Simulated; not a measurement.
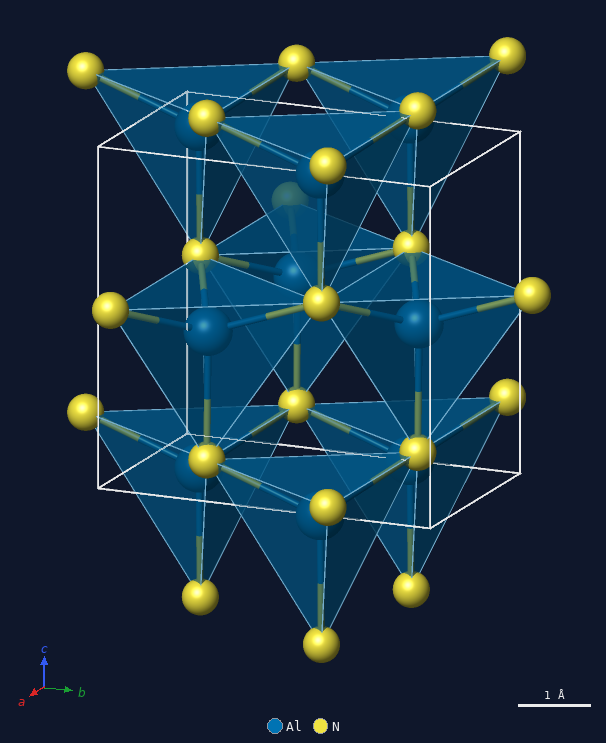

The crystal in a polyhedral representation, seen slightly off an axis. Lines trace the edges of the conventional unit cell. A few atoms beyond the faces are included.

AlN, space group Cmc2_1 (No. 36), a = 3.107 Å, b = 5.097 Å, c = 4.979 Å, α = 90.00°, β = 90.00°, γ = 90.00°. Provenance: a structure based on an entry of the Crystallography Open Database. The cell was then strained or its atoms displaced on purpose. A calculation with the program used it as input.

This one geometry was computed with an electronic-structure code (DFT, plane waves, PAW) at three levels of theory: PBE, HSE06 and r2SCAN. It was relaxed with r2SCAN and then strained.

### Which level gives the highest pressure at this volume, and what does that say about its equilibrium volume?

Highest: PBE (17.5 GPa), which points to the largest equilibrium volume. Lowest, with the smallest volume: HSE06 (12.1 GPa). Levels within 0.5 GPa of each other can't be told apart.

### How does the band gap change with the level of theory?

PBE: a gap of 4.59 eV, direct; r2SCAN: a gap of 5.27 eV, direct; HSE06: a gap of 6.02 eV, direct.

### Collect the results in a table.

| level | cutoff (eV) | k-mesh of the run's cell | gap (eV) | pressure (GPa) |
| --- | --- | --- | --- | --- |
| PBE | 420 | 12×12×6 | 4.59 | 17.5 |
| HSE06 | 420 | 6×6×4 | 6.02 | 12.1 |
| r2SCAN | 500 | 12×12×6 | 5.27 | 12.8 |

Gaps are taken on the k-mesh, the band path or extra points of each run.

Wall times with 4 atoms in the input: PBE single point, 3.2 s; r2SCAN single point, 6.7 s; HSE06 single point, 20 s. They ran on 4 threads of Arm Neoverse V1. Launch command: `dft run input.yaml --threads 4 --pin off --max-ram 4608MiB --backend cpu --events-out ev --progress --plain --runs-dir out`. The times give a sense of scale, and aren't a controlled comparison. The hosts were shared with other jobs. The program was a development build.
